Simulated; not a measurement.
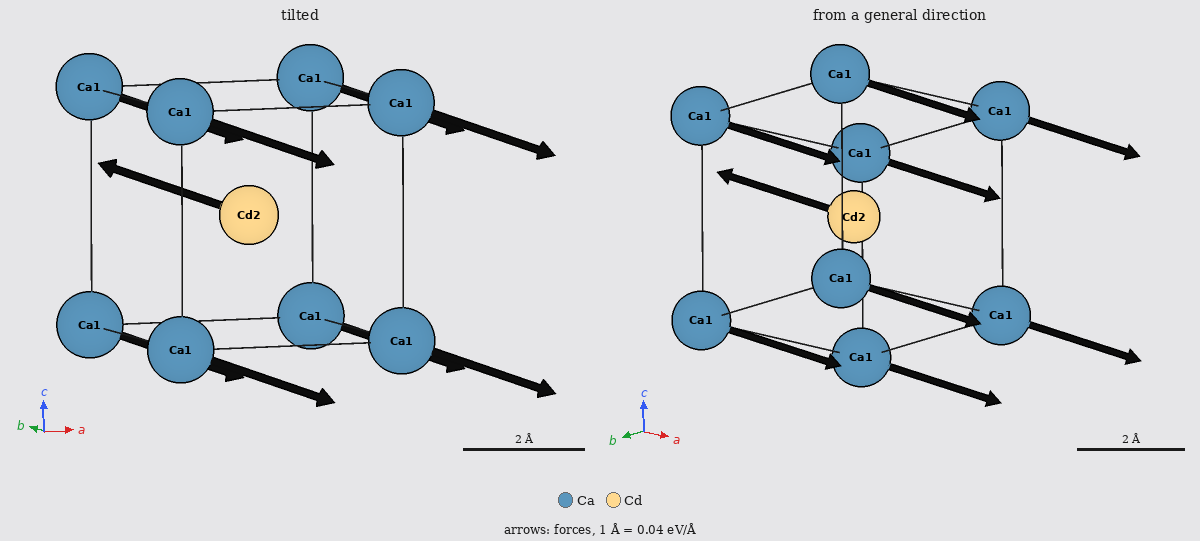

Shown here is a spheres-only view of the crystal, taken slightly off an axis and from a general direction. The frame is the simulation cell; atoms at its boundary are shown with their periodic copies. The arrows are the computed forces on the atoms.

System: CaCd. Level of theory and settings: unnamed code, DFT PBE, scalar-relativistic, plane waves, PAW, 420 eV cutoff, 10×10×10 k-points, Gaussian smearing of 0.1 eV, no spin polarisation.

**Has this structure been optimised to equilibrium?**

No. The atoms still feel forces of up to about 0.09 eV/Å, above a usual threshold of 0.01 to 0.03 eV/Å.

**Which atom carries the strongest force?**

Ca1 and Cd2, about 0.09 eV/Å.

Provenance: a structure listed in the Materials Project. The cell was then strained or its atoms displaced on purpose. It was run through an electronic-structure code as a DFT input.

Run time: the PBE single point behind this (2 atoms in its input) took 64 s of wall time on one thread (processor not recorded). The program was a development build.
